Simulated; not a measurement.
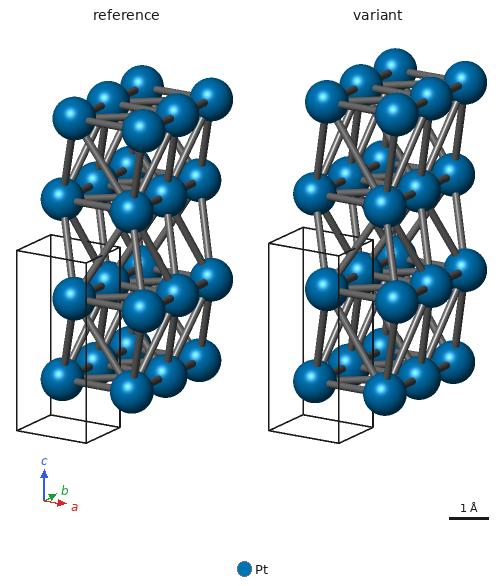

Left: a symmetric starting cell of Pt. Right: the same structure after one change, at the same scale. The picture is a ball-and-stick view of the cell of the calculation, repeated 2 × 3 × 2 with one cell outlined, seen slightly off an axis.

Computed with DFT PBEsol, scalar-relativistic, plane waves, PAW. (plane-wave cutoff 420 eV; k-point mesh 18 × 18 × 10; occupations gaussian; smearing width 0.1 eV; no spin polarisation)

> What was changed?

The cell is strained by +4.0 % along c and +1.0 % across it (volume +6.2 %) and atoms are displaced by 0.10 Å relative to the cell. No relaxation follows. The starting cell wasn't computed here and needn't be at equilibrium, so the pressure needn't be due to the change alone.

> How do the computed properties respond?

The pressure is −17.4 GPa (not all of it need come from the change, since the unchanged cell can be under pressure at this level too). The principal stresses (compression positive) are −16.0 GPa along c and −18.0 GPa across it. The largest forces, 1.2 eV/Å, act on 2 Pt atoms of the calculation's cell. The forces point straight back along the displacements (cosine −1.00). Some distances before and after: Pt–Pt 2.878 → 2.795 to 3.144 Å, Pt–Pt 2.761 → 2.789 Å. The space group (tolerance 0.01 Å) goes from P6_3/mmc (No. 194) to P-3m1 (No. 164).

The PBEsol single point behind this (2 atoms in its input) needed 4.1 s of wall time on one thread (processor not recorded). The command was `dft run input.yaml --threads 1 --pin off --max-ram 1331MiB --backend cpu --events-out ev --progress --plain --runs-dir out`. The program was a development build.
